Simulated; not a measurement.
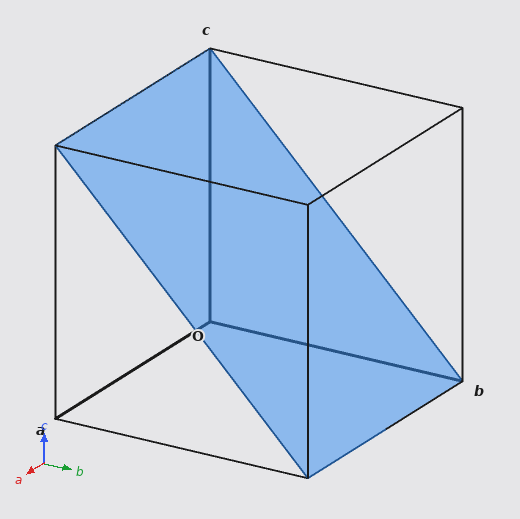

For NiSbSe, coordinates from a relaxation with DFT PBE, scalar-relativistic, plane waves, PAW: every member of one family of equally spaced planes, hx + ky + lz = a whole number, that cuts the unit cell is shaded (one member passes through the origin O, touching the cell only at an edge or corner). The drawing is computed from the coordinates (standard cell, symmetry found to 0.002 Å).

a = 6.132 Å, b = 6.132 Å, c = 6.132 Å, α = 90.00°, β = 90.00°, γ = 90.00°.

Which (hkl) family is drawn?

(0 1 1); the opposite sign names the same planes. The member next to the origin meets the axes a never, b at 1, c at 1.

What is the spacing?

d = 4.336 Å.

The space group is P2₁3 (No. 198). How many reflections hkl are equivalent to this one (itself included), and does it occur?

12 reflections are equivalent in the Laue class m-3. The space group allows the reflection.

Time and hardware: the PBE cell relaxation behind this (12 atoms in its input) took 4.1 min (wall time) on 2 threads of Arm Neoverse V2. The host was shared, and the program was a development build.
